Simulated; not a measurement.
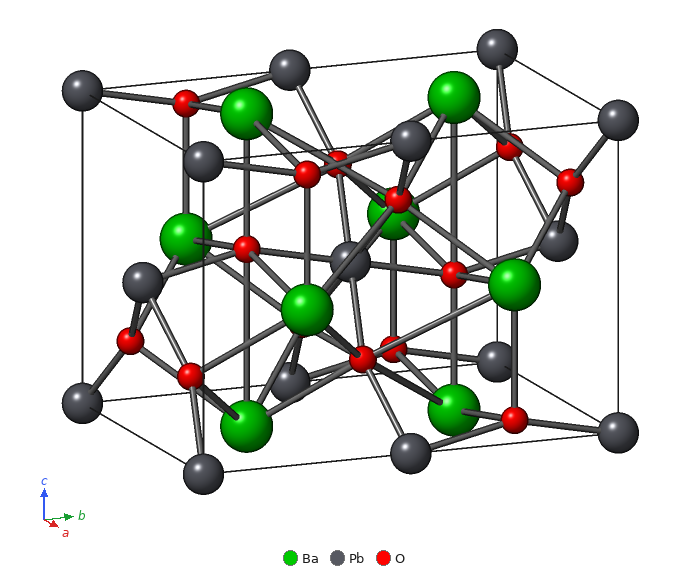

Structure drawing (ball-and-stick), viewed slightly off an axis. One conventional unit cell is outlined, and atoms on its boundary appear in each equivalent place. Cell: a = 6.02 Å, b = 8.51 Å, c = 6.11 Å, α = 90.00°, β = 90.00°, γ = 90.00°.

The structure was taken from a structure as deposited in the Crystallography Open Database. Earlier steps of the study, as a rule a relaxation of our own, may have changed the cell and positions, so they can lie some per cent off the listed ones. The program was used for an electronic-structure calculation on it.

Describe the arrangement of the atoms.

This is BaPbO3. The symmetry is that of Imma (No. 74), on a body-centred orthorhombic lattice. One cell contains 4 Ba, 4 Pb, 12 O, 20 atoms in all. The coordination, counted out to bonding distance, is Ba 12, Pb 6 and O 6.

Computed with DFT PBEsol, scalar-relativistic, plane waves, PAW. Settings: a kinetic-energy cutoff of 420 eV, k-points about 0.18 Å⁻¹ apart, Gaussian smearing of 0.01 eV, no spin polarisation.

Metal or not?

A semiconductor at this level, with a gap of 0.27 eV, indirect.

What does a Bader analysis give?

Ba +1.54 e; Pb +1.96 e; O -1.17 e.

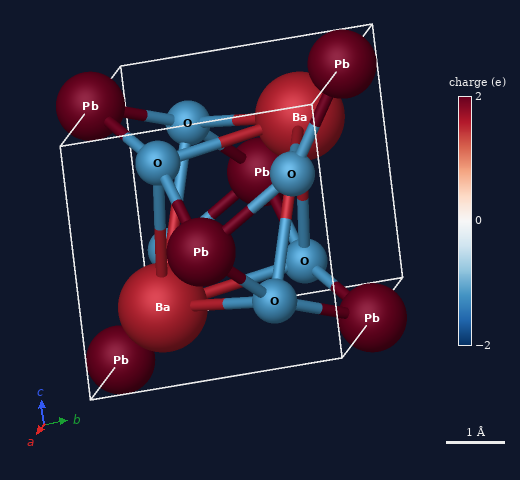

The atoms coloured by those charges. The run's cell of 10 atoms is drawn in a reduced setting, so axes and origin can differ from the first picture.

Does the calculation find this structure at rest?

Yes. All forces vanish to within 0.01 eV/Å. The pressure is 0.0 GPa, close to zero.

Timing: a run of the PBEsol single point behind this (10 atoms in its input) needed 2 min on 2 threads of virtual AMD Turin (Zen 5), with a peak memory of 1.8 GiB. Launch command: `dft run input.yaml --threads 2 --pin off --max-ram 5120MiB --backend cpu --events-out ev --progress --plain --runs-dir out`. The host was shared, so the time is rough. The program was a development build.
